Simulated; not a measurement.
Consider ZrSe₂ (slab).

Input

```
crystal:
  lattice:
    - [3.7546299408, 0.0, 0.0]
    - [-1.8773149704, 3.2516049106, 0.0]
    - [0.0, 0.0, 23.8752160697]
  atoms:
    - { symbol: Se, position: [0.6666666667, 0.3333333333, 0.1884799696] }
    - { symbol: Zr, position: [0.0, 0.0, 0.2552355547] }
    - { symbol: Se, position: [0.3333333333, 0.6666666667, 0.3219911398] }
    - { symbol: Se, position: [0.6666666667, 0.8333333333, 0.4773824036] }
    - { symbol: Zr, position: [0.0, 0.5, 0.5441379887] }
    - { symbol: Se, position: [0.3333333333, 1.1666666667, 0.6108935738] }
basis:
  ecutwfc: 420
kpoints:
  mp_grid: { grid: [9, 9, 1] }
hamiltonian:
  xc: pbe
  pseudopotentials: { kind: paw, paw: { folder: soft_1 } }
  dispersion: d3bj
scf:
  occupations: { method: gaussian, width: 0.05 }
output:
  forces: true
  eigenvalues: true
  write_density: true
  write_potential: true
  elf: true
  volumetric_format: npy
efield:
  axis: 3
  dipole_correction: true
  ramp_width: 0.04
```

Run with:

```sh
dft run input.yaml --threads 2 --pin off --max-ram 6144MiB --backend cpu --events-out ev --progress --plain --runs-dir out
```

PAW files of the earlier set (soft_1).

All numbers below come from DFT PBE+D3(BJ), scalar-relativistic, plane waves, PAW.

### What will maps of the valence pseudo-density and electron localisation function show?

Zr–Se (2.69 Å): ρ is about 0.39 e/Å³ halfway; the ELF is about 0.45 at the midpoint.

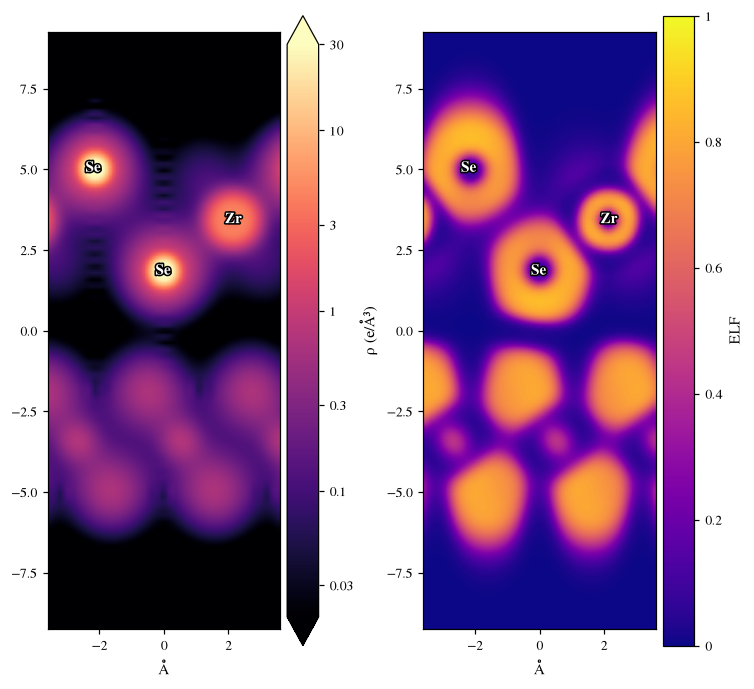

Computed valence pseudo-density and electron localisation function on the (110) plane of the calculation cell, a cut from vacuum to vacuum, in this order. Atoms just off the plane (Se, 0.9 Å away and Zr, 0.9 Å away) can leave unmarked features too.

Core electrons are frozen (PAW), and the valence fields are smoothed inside the atomic spheres.

Cost: the PBE+D3(BJ) single point behind this (6 atoms in its input) took 18 s of wall time on 2 threads of Intel Xeon Platinum 8488C (Sapphire Rapids), with a peak memory of 0.73 GiB. The host was shared, and the program was a development build.
